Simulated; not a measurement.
## Single-point calculation of TiS3

The run: single-point calculation of TiS3 (8 atoms in the cell). Method and program: DFT PBE+D3(BJ), scalar-relativistic, plane waves, PAW, spin-polarised.

The structure derives from an entry of the Crystallography Open Database. Figures and captions count atoms from 1; the log counts them from 0 in places.

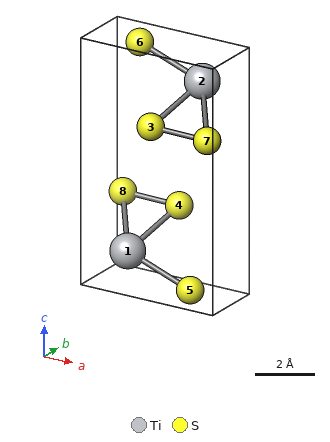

The structure as given in the input (ball-and-stick view of the cell of the calculation, seen slightly off an axis; atoms are numbered from 1 in the order of the input). Near neighbours in the crystal (not all of them lie inside the picture): Ti has 8 S at 2.44 to 2.64 Å; S has 1 S at 2.12 Å and 2 Ti at 2.49 to 2.52 Å; S has 4 Ti at 2.44 to 2.64 Å.

Results in brief

| quantity | value |
| --- | --- |
| outcome | converged |
| space group (tolerance 0.01 Å) | P2₁/m (11) |
| electrons treated | 60 |
| free energy | −10422.4618 eV |
| Fermi energy | 8.334 eV |
| gap on the k-point mesh | 0.29 eV |
| net moment of the cell | 0.00 μB |
| integrated absolute moment | 0.00 μB |
| pressure | −2.10 GPa |
| largest force (length of the vector) | 1.100 eV/Å |
| hardware | 2 threads of Intel Xeon @ 2.90GHz (Ice Lake), 16 GiB of memory available, shared host |
| wall time | 16 s (CPU time 30 s) |
| peak memory | 0.56 GiB |

Remarks

Warnings of the run: some starting moments were not kept.

Input file
```yaml
crystal:
  lattice:
    - [4.9476, 0.0, 0.0]
    - [0.0, 3.3787, 0.0]
    - [-1.159538379, 0.0, 8.6707107643]
  atoms:
    - { symbol: Ti, position: [0.2872, 0.25, 0.151], spin: 1.0 }
    - { symbol: Ti, position: [0.7128, 0.75, 0.849], spin: 1.0 }
    - { symbol: S, position: [0.4614, 0.25, 0.6764] }
    - { symbol: S, position: [0.5386, 0.75, 0.3236] }
    - { symbol: S, position: [0.7601, 0.25, 0.0514] }
    - { symbol: S, position: [0.2399, 0.75, 0.9486] }
    - { symbol: S, position: [0.8883, 0.25, 0.673] }
    - { symbol: S, position: [0.1117, 0.75, 0.327] }
basis:
  ecutwfc: 420
kpoints:
  mp_grid: { grid: [4, 6, 2] }
hamiltonian:
  xc: pbe
  dispersion: d3bj
scf:
  occupations: { method: gaussian, width: 0.1 }
  lower_state_search: "off"
output:
  forces: true
  stress: true
  eigenvalues: true
  populations: true
magnetization:
  spin_polarized: true
```

Launch command:
```bash
dft run input.yaml --threads 2 --pin off --max-ram 5120MiB --backend cpu --events-out ev --progress --plain --runs-dir out
```

Output
```
Engine: dft, x86_64-unknown-linux-gnu
Pseudopotentials: kind: paw
Pseudopotential: Ti, paw, valence charge 12, recommended cutoff 420 eV (normal), Ti.paw
Pseudopotential: S, paw, valence charge 6, recommended cutoff 420 eV (normal), S.paw
Functional definition: PBE
  parameter kappa = 0.804
  parameter beta = 0.06672455060314922
  exchange = pbe_x(kappa = kappa, mu = beta*pi^2/3)
  correlation = pbe_c(beta = beta)
Crystal: 8 atoms, lattice volume = 144.944 Å³
Basis set: ecut = 420 eV, 2841 PW (Γ), exchange–correlation on 72×48×120 points (8 copies of the dense FFT grid, shifted against one another)
Bands: 39, of which v1, the nominal top of the filled ones, is band 30 counted from 1 (29 counted from 0)
Symmetry: 4 space group operations
Space group: P21/m (ITA 11), of the structure as read, at distance tolerance 5.3e-5 Å
Magnetic group: BNS 11.50 (UNI 57), of the structure as read, at distance tolerance 5.3e-5 Å
k-points: 24 of 48
Non-local potential: Ti, projectors of the file, l = 0: 3, l = 1: 2, l = 2: 3, l = 3: 1
Non-local potential: S, projectors of the file, l = 0: 2, l = 1: 2, l = 2: 2
PAW form: soft (Blöchl's): semilocal exchange-correlation on the pseudo side does not see the compensation charge
PAW one-centre angular grid: Ti, 590 points (default); XC on 64 Gauss nodes
PAW one-centre angular grid: S, 110 points (default); XC on 64 Gauss nodes
Initial density: superposition of atomic densities (chi_scale 0.1, normalization cell, long waves kept (reshape's long-wave potential 0.34 eV rms))
Starting moments: Σ|m| = 2 μB on 2 of 8 sites
Initial wavefunctions: pseudopotential atomic-orbital guess
Functional: x = pbe(κ = 0.804, μ = 0.2195149727645171), c = pbe(β = 0.06672455060314922)
SCF iter   1: F=—  HF=-10426.298865 eV  |F-HF|=—  |Δ(HF+E_count)|=         —  Δρ=5.27e-2 (↑2.97e-2 ↓5.27e-2)  dr2=3.96e1  dr2_m=6.36e-1  M=0.251 μB ∫|m|=1.189 μB  β_m=0.30  ethr=3.10e-3  ⟨swp⟩=6.6  Hψ=8158  notcnv=0
preconditioner: auto → Kerker (q_TF=auto, 2.355 Å⁻¹)  [metal: Δε(μ)=0.046 eV  Ē_g=7.482 eV  σ=0.100 eV  W_gap=0.24  n_scr=30 (ndim 8)  ℏωp=20.5 eV  f_vac=0.000  D(μ)=2.20/eV (n_scr^D=10)]
spin=Collinear: Kerker preconditioning applied to the charge; magnetization (m = ρ↑ − ρ↓) channel mixes plain (no charge-response kernel on spin).
SCF iter   2: F=—  HF=-10424.238325 eV  |F-HF|=—  |Δ(HF+E_count)|=    2.06e0  Δρ=3.37e-2 (↑3.37e-2 ↓2.38e-2)  dr2=9.92e0  dr2_m=5.61e-1  M=0.027 μB ∫|m|=0.751 μB  β_m=0.30  ethr=3.10e-3  ⟨swp⟩=3.5  Hψ=3709  notcnv=0  defer=149
preconditioner: auto → Resta (q_TF=auto, 2.355 Å⁻¹)  ε∞=7.5  [insulator: Δε(μ)=0.269 eV  Ē_g=8.049 eV  σ=0.100 eV  W_gap=0.65  n_scr=30 (ndim 8)  ℏωp=20.5 eV  f_vac=0.000  D(μ)=0.49/eV (n_scr^D=2)  ε∞_Penn≈7.5]
spin=Collinear: Resta preconditioning applied to the charge; magnetization (m = ρ↑ − ρ↓) channel mixes plain (no charge-response kernel on spin).
SCF iter   3: F=—  HF=-10423.127408 eV  |F-HF|=—  |Δ(HF+E_count)|=    1.11e0  Δρ=2.02e-2 (↑2.02e-2 ↓1.86e-2)  dr2=4.34e0  dr2_m=3.04e-1  M=0.014 μB ∫|m|=0.655 μB  β_m=0.30  ethr=3.10e-3  ⟨swp⟩=2.1  Hψ=2719  notcnv=0  defer=152
SCF iter   4: F=—  HF=-10422.446403 eV  |F-HF|=—  |Δ(HF+E_count)|=   6.81e-1  Δρ=1.44e-2 (↑1.14e-2 ↓1.44e-2)  dr2=3.17e-1  dr2_m=1.72e-1  M=0.016 μB ∫|m|=0.539 μB  β_m=0.30  ethr=3.10e-3  ⟨swp⟩=2.7  Hψ=3301  notcnv=0  defer=141
SCF iter   5: F=—  HF=-10422.437977 eV  |F-HF|=—  |Δ(HF+E_count)|=   8.43e-3  Δρ=1.33e-2 (↑1.33e-2 ↓5.81e-3)  dr2=2.09e-1  dr2_m=1.11e-1  M=0.001 μB ∫|m|=0.413 μB  β_m=0.30  ethr=5.28e-4  ⟨swp⟩=2.3  Hψ=2923  notcnv=0  defer=132
SCF iter   6: F=—  HF=-10422.431302 eV  |F-HF|=—  |Δ(HF+E_count)|=   6.67e-3  Δρ=7.58e-3 (↑7.58e-3 ↓6.43e-3)  dr2=2.13e-2  dr2_m=6.18e-2  M=0.003 μB ∫|m|=0.356 μB  β_m=0.30  ethr=3.49e-4  ⟨swp⟩=2.0  Hψ=2504  notcnv=0  defer=132
SCF iter   7: F=—  HF=-10422.444496 eV  |F-HF|=—  |Δ(HF+E_count)|=   1.32e-2  Δρ=5.90e-3 (↑4.62e-3 ↓5.90e-3)  dr2=9.42e-3  dr2_m=3.61e-2  M=0.003 μB ∫|m|=0.301 μB  β_m=0.30  ethr=3.55e-5  ⟨swp⟩=2.0  Hψ=2522  notcnv=0  defer=132
SCF iter   8: F=—  HF=-10422.451203 eV  |F-HF|=—  |Δ(HF+E_count)|=   6.71e-3  Δρ=4.26e-3 (↑4.26e-3 ↓3.92e-3)  dr2=8.16e-4  dr2_m=2.21e-2  M=0.002 μB ∫|m|=0.248 μB  β_m=0.30  ethr=1.57e-5  ⟨swp⟩=2.0  Hψ=2286  notcnv=0  defer=132
Mixer restart at iter 8: flushing history
spin-set hold released at iteration 8 (site moments contracting): the magnetisation degrees of freedom join the quasi-Newton model from the next iteration; the mixer history was flushed
SCF iter   9: F=—  HF=-10422.454844 eV  |F-HF|=—  |Δ(HF+E_count)|=   3.64e-3  Δρ=3.21e-3 (↑3.16e-3 ↓3.21e-3)  dr2=2.29e-4  dr2_m=1.34e-2  M=0.002 μB ∫|m|=0.207 μB  β_m=0.65  ethr=1.36e-6  ⟨swp⟩=2.1  Hψ=2482  notcnv=0  defer=132
SCF iter  10: F=—  HF=-10422.462551 eV  |F-HF|=—  |Δ(HF+E_count)|=   7.71e-3  Δρ=1.40e-3 (↑1.40e-3 ↓5.52e-4)  dr2=9.90e-3  dr2_m=2.78e-4  M=0.000 μB ∫|m|=0.054 μB  β_m=0.49  ethr=3.81e-7  ⟨swp⟩=2.6  Hψ=3584  notcnv=0  defer=132
SCF iter  11: F=—  HF=-10422.461576 eV  |F-HF|=—  |Δ(HF+E_count)|=   9.74e-4  Δρ=2.92e-4 (↑2.66e-4 ↓2.92e-4)  dr2=2.31e-5  dr2_m=1.00e-4  M=0.000 μB ∫|m|=0.038 μB  β_m=0.75  ethr=3.81e-7  ⟨swp⟩=2.5  Hψ=3317  notcnv=0  defer=132
SCF iter  12: F=—  HF=-10422.461751 eV  |F-HF|=—  |Δ(HF+E_count)|=   1.75e-4  Δρ=1.26e-4 (↑1.26e-4 ↓1.09e-4)  dr2=2.98e-6  dr2_m=1.79e-5  M=0.000 μB ∫|m|=0.017 μB  β_m=0.87  ethr=3.85e-8  ⟨swp⟩=2.1  Hψ=3264  notcnv=0  defer=132
SCF iter  13: F=—  HF=-10422.461782 eV  |F-HF|=—  |Δ(HF+E_count)|=   3.07e-5  Δρ=1.87e-5 (↑1.27e-5 ↓1.87e-5)  dr2=1.42e-6  dr2_m=1.32e-7  M=0.000 μB ∫|m|=0.001 μB  β_m=0.85  ethr=4.96e-9  ⟨swp⟩=3.0  Hψ=3910  notcnv=0  defer=132
iter 14 did not close the SCF: its close was put off for a magnetic moment that had not settled (scf_convergence_deferred on its scf_iter line)
SCF iter  14: F=-10422.461782 eV  HF=-10422.461782 eV  |F-HF|=4.64e-9  |Δ(HF+E_count)|=   1.61e-7  Δρ=3.42e-6 (↑2.95e-6 ↓3.42e-6)  dr2=3.97e-8  dr2_m=9.53e-9  M=0.000 μB ∫|m|=0.000 μB  β_m=0.90  ethr=1.67e-10  ⟨swp⟩=9.0  Hψ=9532  notcnv=0
iter 15 did not close the SCF: its close was put off for a magnetic moment that had not settled (scf_convergence_deferred on its scf_iter line)
SCF iter  15: F=-10422.461782 eV  HF=-10422.461782 eV  |F-HF|=7.75e-10  |Δ(HF+E_count)|=   2.49e-8  Δρ=9.72e-7 (↑9.72e-7 ↓8.70e-7)  dr2=3.65e-9  dr2_m=6.71e-10  M=-0.000 μB ∫|m|=0.000 μB  β_m=0.95  ethr=6.62e-11  ⟨swp⟩=2.0  Hψ=5592  notcnv=0
SCF iter  16: F=-10422.461782 eV  HF=-10422.461782 eV  |F-HF|=1.42e-10  |Δ(HF+E_count)|=   2.39e-9  Δρ=2.61e-7 (↑2.61e-7 ↓2.43e-7)  dr2=4.29e-10  dr2_m=3.80e-11  M=-0.000 μB ∫|m|=0.000 μB  ethr=6.09e-12  ⟨swp⟩=1.0  Hψ=4874  notcnv=0
WARN: the starting moments were not kept: the SCF closed with an absolute magnetisation of 2.1e-5 μB, where they sum to 2 μB in size (2 sites). That is at most 0.1 of that sum. Measured as dr2_m measures the in/out step, that magnetisation stands 2.5e-11 eV from none, at or under the dr2_threshold of 1.0e-7 eV: it is no larger than a step whose dr2_m would equal this threshold. The system may hold no moment; this SCF shows only that its start led to no more than that. To try another start: raise the starting moments (crystal.atoms[].spin, magnetization.per_species, magnetization.initial_magnetization, or on a non-collinear deck that types none of these the spinor_matrix: blocks that start its atoms; where the total moment is fixed, keep their sum and leave initial_magnetization as it is; typed ones take the place of any that the run laid by itself, positive ones on a crystal's lanthanoids without a Hubbard term where scf.initial_density.shell_occupations: [] is typed) or, if the notice of its spin-set hold's release reads "site moments contracting" or "site moments show no strong build", lengthen the hold (scf.mixing.spin_hold: { on: { confirm: 4 } }). Each may lead to a state that holds a moment. A second SCF, from the converged charge density, with the starting moments and any scf.initial_density.shell_occupations laid on it anew, would have followed, and was not run: the deck does not ask for one (magnetization.retry_lost_moments is false, the default). To let it run, set magnetization.retry_lost_moments: true and run the deck again, where that key's refused combinations let it; where memory then withholds it, that run's warning says so.
SCF 1 converged in 16 iterations: F = -10422.461782 eV  dr2 = 4.29e-10
  greatest PAW one-centre occupation: 0.999 electrons in one spin orbital (limit 2), on the Ti atom at site 1 (counted from 0), in its partial waves of l = 0
```

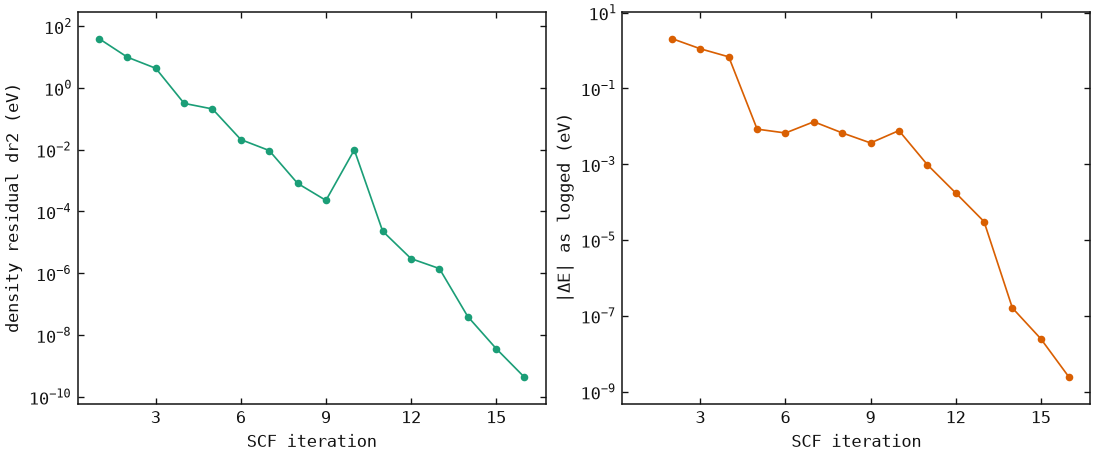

Convergence of the self-consistent field: density residual dr2 and size of the energy change against the SCF iteration. The residual comes down, with one marked jump up, by a factor of about 40, at step 10.

```
SCF converged after 16 iterations
Magnetization: -0.0000 μB (30.0000 up, 30.0000 down)
Absolute magnetization: 0.0000 μB (∫|ρ↑−ρ↓|, with the PAW one-centre terms)
Spin contamination: 0.0000 ħ² per cell (⟨S²⟩ above its minimum at these occupations)
Per-site moments (μB) at R_I (Å): [(-3.2044214307738546e-6, 1.0048215425592186), (-3.2044214308896093e-6, 1.0048215425592186), (9.651279478032275e-7, 0.8729647641647663), (9.651279477439369e-7, 0.8729647641647663), (2.025226758471318e-6, 1.0048215425592186), (2.025226758442548e-6, 1.0048215425592186), (7.812051651183847e-7, 0.8729647641647663), (7.812051650719807e-7, 0.8729647641647663)]
Free energy (F): -10422.461782 eV
Harris-Foulkes:  -10422.461782 eV  (|F-HF|=1.42e-10)
Internal energy: -10422.461417 eV  (E = F + TS)
E sigma→0 (E₀):  -10422.461600 eV
Entropy (-TS):   -0.000364 eV (-0.046 meV/atom)
Fermi energy:    8.333880 eV
--- Per-component energies (eV) ---
  E_band       = -388.242556
  E_kinetic    = 1186.995047
  E_local      = -3592.057108  (includes V_loc(G=0)·N_el)
  E_nonlocal   = 185.006071
  E_hartree    = 1486.009379
  E_xc         = -780.016190
  E_vxc        = -771.894155  (∫ρ·V_xc dr)
  E_paw        = -5694.905105  (= ΣΔE_a)
  E_vpaw       = -368.310654  (= ΣTr[D̂ρ^β])
  E_aug_tail   = 0.000256  (compensation charges beyond the density's cutoff)
  E_ewald      = -3210.369406
  E_disp       = -3.124361  (pairwise vdW)
  E_smearing   = -0.000364  (= −TS)
  E_closure    = 0.000000  (closes the sum)
  Σ components = -10422.461782   (vs F -10422.461782, Δ=0.00e0)
--- Forces (eV/Å), atoms counted from 1 ---
  atom   1  Ti    -0.20691048    -0.00000000     0.57480288
  atom   2  Ti     0.20691048     0.00000000    -0.57480288
  atom   3  S      0.93119317    -0.00000000     0.09999148
  atom   4  S     -0.93119317     0.00000000    -0.09999148
  atom   5  S      0.11061409    -0.00000000     0.06794143
  atom   6  S     -0.11061409     0.00000000    -0.06794143
  atom   7  S     -1.07817932    -0.00000000     0.21779970
  atom   8  S      1.07817932     0.00000000    -0.21779970
  max |Σ_I F_I| component: 2.22e-16 eV/Å
--- Stress (GPa, compression-positive) ---
       -4.883433      -0.000000       0.489623
       -0.000000      -0.740253       0.000000
        0.489623       0.000000      -0.686259
  P = ⅓ Tr σ = -2.1033 GPa (-21.033 kbar)
--- Band table (eV; the first three rows and the last of 48) ---
  k-point 0 ↑: bands = ["-48.9463", "-48.9448", "-25.2901", "-25.2739", "-25.2207", "-25.2166", "-25.0706", "-25.0588", "-7.3690", "-6.9636", "-5.1182", "-3.4327", "-2.3764", "-2.3392", "1.5828", "1.9554", "3.0282", "3.0675", "3.3914", "4.9115", "5.0389", "5.4749", "5.9593", "6.8649", "7.2260", "7.3598", "7.6427", "7.7893", "8.0946", "8.1839", "8.5839", "8.8699", "10.3888", "10.4674", "10.7695", "10.7770", "11.0096", "11.0962", "11.2063"]
  k-point 1 ↑: bands = ["-48.9463", "-48.9448", "-25.2901", "-25.2739", "-25.2207", "-25.2166", "-25.0706", "-25.0588", "-7.2359", "-7.1342", "-5.0617", "-3.4331", "-2.3709", "-2.3439", "1.7068", "1.9210", "2.2066", "3.0325", "4.5839", "4.8788", "5.0512", "5.6099", "6.0243", "6.4686", "6.8993", "7.3146", "7.6501", "7.7818", "7.9974", "8.1592", "8.4732", "9.0599", "10.3497", "10.4868", "10.7740", "10.7979", "10.9448", "11.0589", "11.2312"]
  k-point 2 ↑: bands = ["-48.9444", "-48.9431", "-25.2841", "-25.2711", "-25.2464", "-25.2440", "-25.0671", "-25.0568", "-7.2058", "-6.8632", "-4.9721", "-3.4035", "-2.2629", "-2.2286", "1.7369", "1.9367", "3.2146", "3.2519", "3.3954", "4.3196", "4.7179", "5.2832", "5.3881", "6.8062", "6.9368", "6.9915", "7.1291", "7.1365", "7.2746", "7.7529", "9.2177", "9.4028", "10.3660", "10.4800", "10.6387", "10.6882", "10.9301", "10.9625", "11.2372"]
  k-point 23 ↓: bands = ["-48.9383", "-48.9383", "-25.3261", "-25.3261", "-25.2622", "-25.2622", "-25.0556", "-25.0556", "-6.3050", "-6.3050", "-3.7890", "-3.7890", "-3.1354", "-3.1354", "2.4102", "2.4102", "3.6649", "3.6649", "4.1556", "4.1556", "4.6312", "4.6312", "5.3281", "5.3281", "6.0574", "6.0574", "6.3393", "6.3393", "6.7136", "6.7136", "9.0177", "9.0177", "10.1022", "10.1022", "10.2181", "10.2181", "11.1222", "11.1222", "11.6542"]
--- Löwdin populations: 8 sites ---
  site symbol       q [e]    m [muB]
     0     Ti     11.2871    -0.0000
     1     Ti     11.2871    -0.0000
     2      S      6.0743     0.0000
     3      S      6.0743     0.0000
     4      S      6.3261     0.0000
     5      S      6.3261     0.0000
     6      S      6.0828     0.0000
     7      S      6.0828     0.0000
  spilling = 0.007655 (of n_electrons = 60.000000)
```

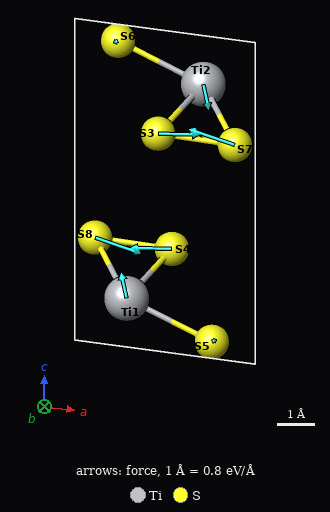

Forces on the atoms as teal arrows (ball-and-stick view of the cell of the calculation, along the b axis; atoms are numbered from 1 in the order of the input). The largest act on S7, S8 (1.10 eV/Å); S3, S4 (0.94 eV/Å); Ti1, Ti2 (0.61 eV/Å). The geometry is not a stationary point of this energy.
